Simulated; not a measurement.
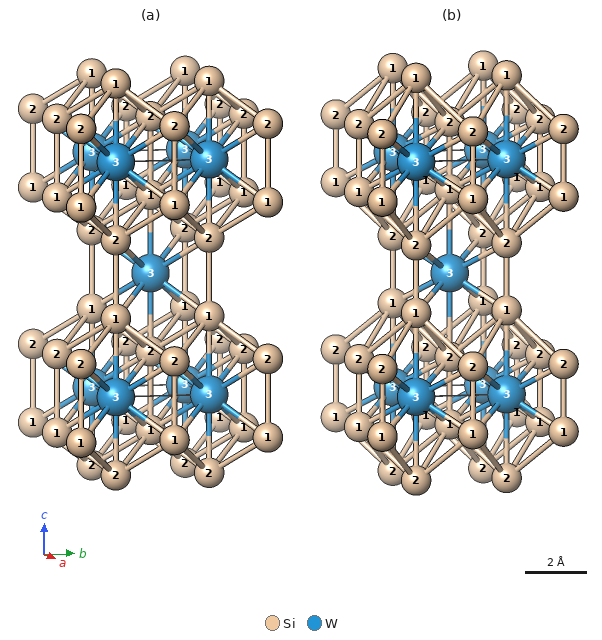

Left: a symmetric starting cell of Si2W. Right: the same structure after one change, at the same scale. Style: ball-and-stick. Shown: the conventional cell (2 times the calculation's cell), slightly off an axis. Lengths and directions refer to the drawn axes.

These are results of DFT LDA, scalar-relativistic, plane waves, PAW, not measurements. Settings: plane-wave cutoff 420 eV; k-point mesh 18 × 18 × 18; occupations gaussian; smearing width 0.1 eV; no spin polarisation.

What was changed?

Answer. The cell is strained by 0.0 % along c and −3.0 % across it (volume −6.0 %) and the Si atoms are displaced by 0.18 Å relative to the cell: Si1 0.18 Å along +c. No relaxation follows. The starting cell wasn't computed here and needn't be at equilibrium, so the pressure needn't be due to the change alone.

How do the computed properties respond?

Answer. The pressure is 19.5 GPa (not all of it need come from the change, since the unchanged cell can be under pressure at this level too). The principal stresses (compression positive) are 17.3 GPa along c and 20.7 GPa across it. The largest forces, 4.5 eV/Å, act on Si1 and Si2; on Si1 it points along −c. The forces point straight back along the displacements (cosine −1.00). Near-neighbour distances before and after: Si–Si 2.623 → 2.263 to 2.766 Å, Si–W 2.625 → 2.476 to 2.806 Å. The space group stays I4/mmm (No. 139).

The LDA single point behind this (3 atoms in its input) took 14 s of wall time on one thread (processor not recorded). The program was a development build.
